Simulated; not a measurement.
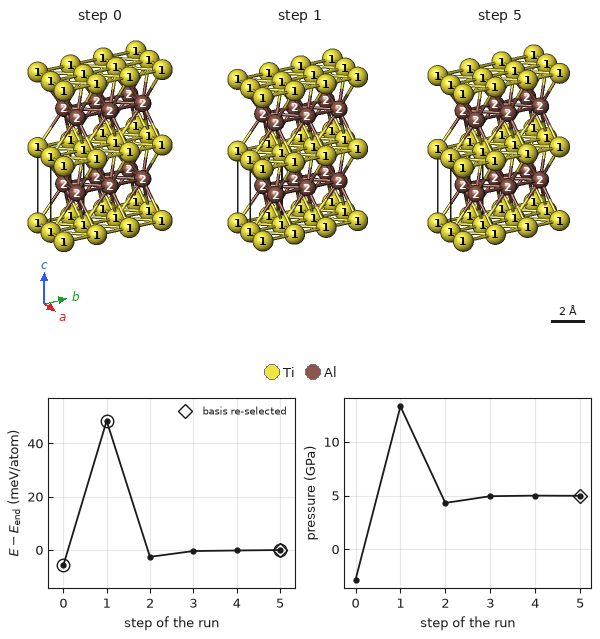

Frames of a relaxation of a crystal of TiAl (set up in P-6m2), marked on the history of the run. Style: ball-and-stick. Shown: the cell of the calculation, repeated 2 × 3 × 2 with one cell outlined, slightly off an axis.

The run lets cell and atoms move.

Computed with Kohn-Sham DFT of a periodic cell, PBEsol, built-in PAW.

The input:
```yaml
crystal:
  lattice:
    - [2.8672622327, 0.0, 0.0]
    - [-1.4336311163, 2.4831219328, 0.0]
    - [0.0, 0.0, 4.678083]
  atoms:
    - { symbol: Ti, position: [0.0, 0.0, 0.0] }
    - { symbol: Al, position: [0.3333333333, 0.6666666667, 0.5] }
hamiltonian:
  xc: pbesol
  pseudopotentials: { kind: paw }
kpoints:
  mp_grid: { grid: [11, 11, 6] }
scf:
  occupations: { method: fermi_dirac, width: 0.05 }
output:
  forces: true
  stress: true
  eigenvalues: true
  write_density: true
  write_potential: true
  elf: true
  volumetric_format: npy
relax:
  f_tol: 0.01
  max_steps: 40
  cell: { stress_tol: 0.05, p_target: 5.0 }
```

Launched with:
```bash
dft run input.yaml --threads 2 --pin off --max-ram 5632MiB --backend cpu --events-out ev --progress --plain --runs-dir out
```

Describe the path.

The energy rises by 5.8 meV per atom in 4 accepted moves (5 points after the start). With the target pressure of 5 GPa, the enthalpy E + pV changes by −28.3 meV per atom. All forces vanish by symmetry, so only the cell relaxes. The pressure goes from −2.84 to 4.98 GPa. The SCF was repeated once at an unchanged geometry on a basis and grid sized afresh for the cell, which shifted the energy by 0.2 meV per atom at most. No atom moves by more than 0.005 Å relative to the cell. Cell: a = b 2.867 → 2.805 Å (−2.2 %), c 4.678 → 4.568 Å (−2.3 %). Volume −6.6 %. Some distances before and after: Ti1–Al2 2.866 → 2.800 Å, Al2–Al2 2.867 → 2.805 Å, Ti1–Ti1 2.867 → 2.805 Å. The space group stays P-6m2 (No. 187). Energy changes below include the shifts from bases selected anew. From step 0 to 1: volume −11.7 %, energy +54.2 meV per atom. From step 1 to 5: volume +5.8 %, energy −48.5 meV per atom.

The PBEsol cell relaxation behind this (2 atoms in its input) took 7.4 s (wall time) on 2 threads of AMD EPYC 7R13 (Zen 3), with a peak memory of 0.39 GiB. The host was shared with other jobs. The program was a development build.
